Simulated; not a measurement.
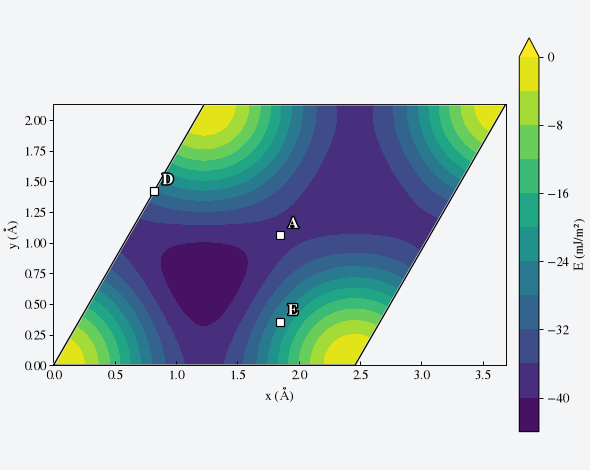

C (R-3m, No. 166; 12 atoms in the cell). Gamma surface: rigid slide across a plane, one fault a cell; the plane is (0 0 1) of the conventional cell. Places are given modulo a cell vector. The map is drawn in real space over the plane of the slide. Nothing is relaxed (rigid halves, spacing across the cut fixed). The scan uses a 6 × 6 grid; 10 points were computed and 26 follow by symmetry. Energies: mJ/m², counted from the perfect crystal. 34 points of the grid have a gap on the k-mesh. Theory: DFT PBEsol+D3(BJ), scalar-relativistic, plane waves, PAW. Settings: cutoff 520 eV, k-mesh 15×15×2 in the order of the run's cell vectors, gaussian smearing 0.03 eV, no spin polarisation.

In the figure: filled contours, the outline of one cell of the plane, one colour for all values above the top of the scale, lettered points. Between grid points the surface is interpolated.

Q: Is E the lowest point of the computed grid?

A: No. E lies 18.7 mJ/m² above the lowest grid point, which is at (2/6, 2/6) of the cell vectors.

Q: What kind of point is each of A, D, E: minimum, saddle, maximum or slope?

A: A: saddle point; D: on a slope; E: on a slope. (In these two coordinates alone; a stationary point may lie a little off the grid point.)

Q: Rank the lettered points by energy, lowest first.

A: A (−37.4 mJ/m²), D (−28.7 mJ/m²), E (−24.5 mJ/m²).

PAW datasets: the set soft_1.

The run behind this (12 atoms in its input) needed 13 min of wall time on 2 threads of Arm Neoverse N1. Command: `dft run input.yaml --threads 2 --pin off --max-ram 4096MiB --backend cpu --events-out ev --progress --plain --runs-dir out`. The host was shared, and the program was a development build.
